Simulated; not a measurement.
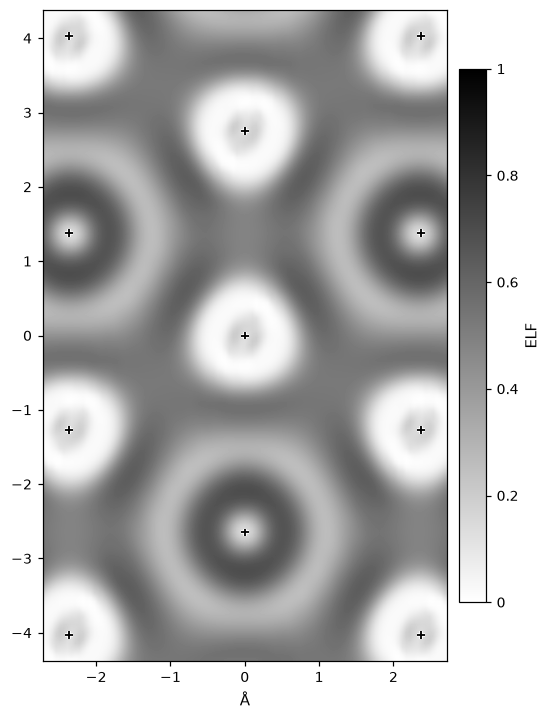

The electron localisation function on a plane through atoms (crosses mark nuclei in the plane).

All numbers below come from DFT PBE, scalar-relativistic, plane waves, PAW.

Candidates:
A. AlIn2N3, a = 10.29 Å, b = 5.92 Å, c = 5.50 Å, α = 90.00°, β = 90.00°, γ = 90.00°. Space group Cmc2₁; a structure from a database of computed crystals, not necessarily the ambient phase.
B. Al2Ru, a = 4.74 Å, b = 8.05 Å, c = 8.84 Å, α = 90.00°, β = 90.00°, γ = 90.00°. Space group Fddd; a structure from a database of computed crystals, not necessarily the ambient phase; computed without spin polarisation.
C. MnSi8O18 (cell with a defect), a = 7.45 Å, b = 7.45 Å, c = 7.45 Å, α = 71.35°, β = 71.35°, γ = 71.35°. Spin-polarised.

Which system is this?

Answer. Candidate B: Al2Ru on the (001) plane of the conventional cell, which holds Al and Ru. Al–Ru (2.65 Å): the ELF is about 0.40 at the midpoint. Al–Al (2.69 Å): the ELF reaches about 0.55 near the midpoint.

Wall-clock times, where recorded: PBE cell relaxation (12 atoms), 35 s on 2 threads of AMD EPYC 9R45 (Zen 5); PBE relaxation (27 atoms), 52 s on 4 threads of Intel Xeon at 2.5 GHz (Skylake/Cascade Lake). The times give a sense of scale, and aren't a controlled comparison. The hosts were shared, and the program was a development build.
